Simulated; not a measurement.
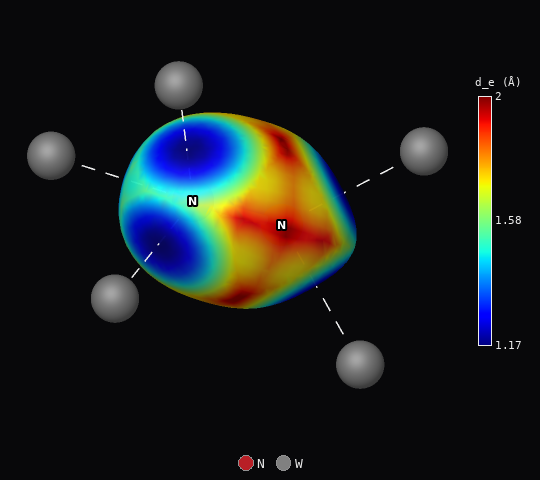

Hirshfeld surface computed for one N2 unit (covalently bonded non-metal atoms) in WN$_{2}$ in space group P-6m2, coloured by d_e. Dashed lines lead to the closest neighbours outside.

The surface is where the fragment's share of the procrystal density (the sum of the densities of spherically averaged neutral Hartree-Fock atoms) equals one half. d_i and d_e are the distances from the surface to the nearest nucleus inside and outside. From Rb on the atoms have core potentials, so only their outer electrons count.

The cell is taken from the geometry relaxed with DFT PBEsol, scalar-relativistic, plane waves, PAW.

Space group P-6m2 (No. 187). a = 2.896 Å, b = 2.896 Å, c = 3.889 Å, α = 90.00°, β = 90.00°, γ = 120.00°
| atom | site | symmetry | x | y | z |
| --- | --- | --- | --- | --- | --- |
| W | 1f | -6m2 | 0.6667 | 0.3333 | 0.5000 |
| N | 2g | 3m. | 0.0000 | 0.0000 | 0.8188 |

**What is the shortest distance from the fragment to an atom outside it?**

N–W, 2.08 Å.

**How is the surface shared among contacts (nearest atom inside ··· nearest atom outside)?**

N···W 72 %, N···N 28 %. The surface faces 18 neighbours with more than 2 % of its area each: 12 N + 6 W.

**Give the size and shape of the surface.**

It encloses about 10.8 Å³, has an area of about 24 Å² and a globularity of 0.98 (1 for a sphere).

The PBEsol cell relaxation behind this (3 atoms in its input) needed 23 s on 2 threads of Arm Neoverse V1, with a peak memory of 0.36 GiB. The command was `dft run input.yaml --threads 2 --pin off --max-ram 5120MiB --backend cpu --events-out ev --progress --plain --runs-dir out`. The host was shared, so the time is rough. The program was a development build.
